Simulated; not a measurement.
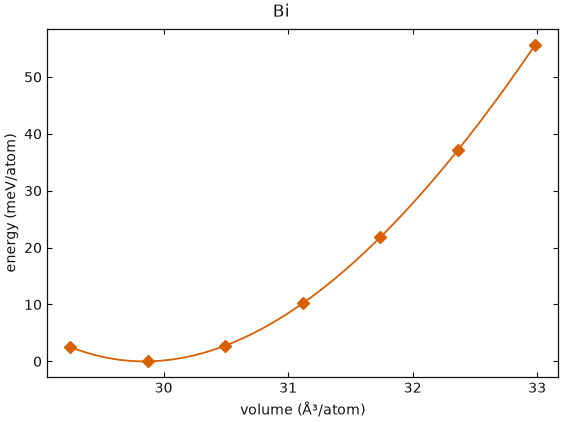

Plotted: energy against volume for Bi, space group Im-3m (No. 229).

The given structure:
```yaml
crystal:
  lattice:
    - [-1.98143, 1.98143, 1.98143]
    - [1.98143, -1.98143, 1.98143]
    - [1.98143, 1.98143, -1.98143]
  atoms:
    - { symbol: Bi, position: [0.00000, 0.00000, 0.00000] }
```

How it was computed, with an electronic-structure code: plane-wave DFT, no spin polarisation; energies at scaled volumes of the given cell, shape and fractions fixed, counted from the fit's minimum, third-order Birch-Murnaghan fit. Level: r2SCAN0.

- k mesh: 5×5×5
- occupations: Fermi–Dirac
- smearing width: 0.05 eV
- potentials: built-in PAW
- wave cutoff: 500 eV
- density cutoff: 2000 eV

From this curve and the settings, what does the calculation give for the pressure at the same points?

The pressure falls from 1.39 GPa at volume 29.25 Å³/atom to −5.16 GPa at 32.98 Å³/atom, and changes sign near 29.85 Å³/atom.

| volume (Å³/atom) | pressure (GPa) |
| --- | --- |
| 29.25 | 1.39 |
| 29.87 | −0.05 |
| 30.49 | −1.33 |
| 31.12 | −2.47 |
| 31.74 | −3.48 |
| 32.36 | −4.37 |
| 32.98 | −5.16 |

Note: coarse k mesh; spin-orbit coupling left out, heavy elements.

Cost: the r2SCAN0 equation of state behind this needed 64 s of wall time on 2 threads of Intel Xeon at 2.6 GHz (Ice Lake). The host was shared, and the program was a development build.
